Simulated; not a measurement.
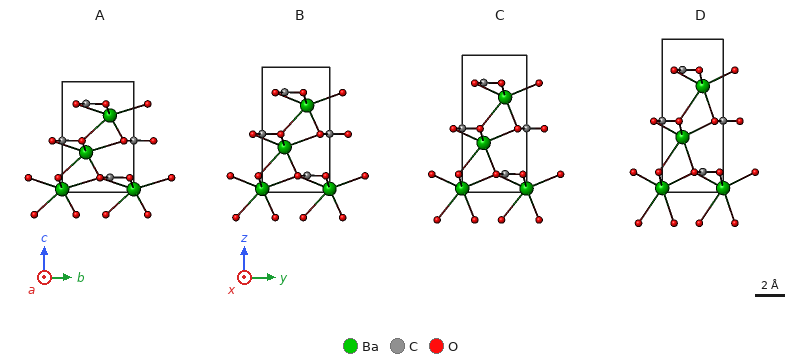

A scan of crystalline BaCO$_{3}$ (R3m) along one coordinate. x, y and z are the Cartesian axes of the input. The picture is a ball-and-stick view of the conventional cell (3 times the calculation's cell), seen along the a axis. Lengths and directions refer to the drawn axes.

Method: DFT PBE, scalar-relativistic, plane waves, PAW. Set-up: plane-wave cutoff 420 eV; k-point mesh 6 × 6 × 6; occupations gaussian; smearing width 0.05 eV; no spin polarisation. Energies (free energies at the smearing named) are counted from the cell as listed in its source, which wasn't relaxed.

> Which coordinate changes from frame to frame?

The ratio of the cell's length along z to its lengths across, counted as 1 for the reference, is changed at fixed volume (a c/a path), with the atoms kept at their fractional coordinates. In the frames the relative ratio is 0.80 (A), 0.96 (B), 1.10 (C), 1.30 (D). Their energies are 183 meV/atom, 4 meV/atom, 51 meV/atom, 384 meV/atom.

Run times: 9 of the runs behind this (PBE single point; inputs of 5 atoms) needed 4.4 to 4.9 s of wall time each (median 4.6 s), on one thread (processor not recorded). The program was a development build.
